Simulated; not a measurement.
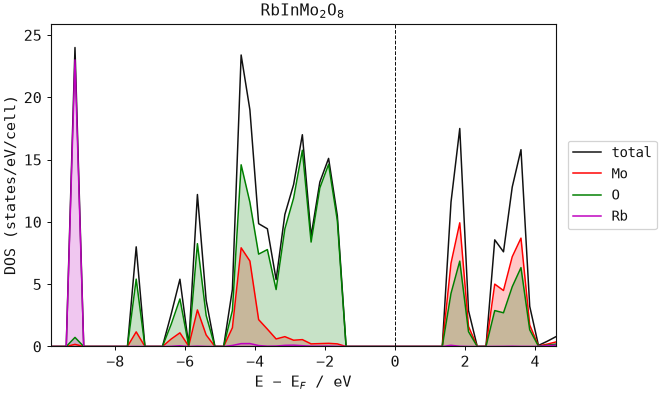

Density of states of RbInMo$_{2}$O$_{8}$, space group P-3m1 (No. 164), 12 atoms in the cell, a database entry, rescaled. DFT with r2SCAN, PAW plane waves, no spin polarisation, 5×5×4 k mesh, 500 eV cutoff. Energies are counted from the Fermi level. The partial curves are projected on Löwdin-orthogonalised atomic shells.

There is a gap; over the k points computed it is 3.11 eV. By projected weight, the top eV of the valence band is O almost alone; the bottom eV of the conduction band is Mo (60 %) and O (40 %). The upper group of valence states starts about 3.1 eV under the valence-band top (which lies at −1.5 eV on this axis), with a gap beneath it; it holds about 40 electrons a cell.

The atoms aren't at rest in this cell (largest force 6.1 eV/Å), so the relaxed material can differ. The cell is at −9 GPa in this functional.

Time and hardware: the run behind this (12 atoms in its input) took 3 min (wall time) on one thread (processor not recorded). The program was a development build.
